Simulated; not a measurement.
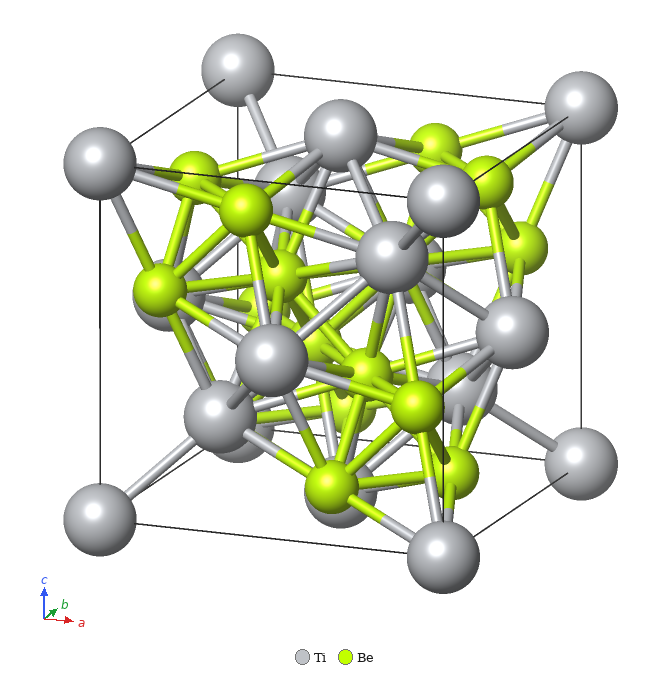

View slightly off an axis, drawn as a ball-and-stick model. The parallelepiped is the conventional unit cell.

Cell constants: a = 6.42 Å, b = 6.42 Å, c = 6.42 Å, α = 90.00°, β = 90.00°, γ = 90.00°.

The composition is TiBe2.

What lattice type does the structure have?

Face-centred cubic.

Space group?

Fd-3m (No. 227), with Ti on 8a and Be on 16d.

Which textbook structure type do you recognise?

Cubic Laves phase (C15, MgCu₂ type).

Describe the environment of the Be atoms.

Each Be has six Ti and six Be (about 2.7 Å to Ti, 2.3 Å to Be).

How far does the bonding extend?

The bonds build a three-dimensional framework.

Provenance: a structure listed in the Materials Project. The final geometry of a relaxation with DFT PBE, scalar-relativistic, plane waves, PAW is shown.

The PBE cell relaxation behind this (6 atoms in its input) needed 8.9 s of wall time on one thread of Intel Xeon 6975P-C (Granite Rapids), with a peak memory of 0.44 GiB. The host was shared, and the program was a development build.
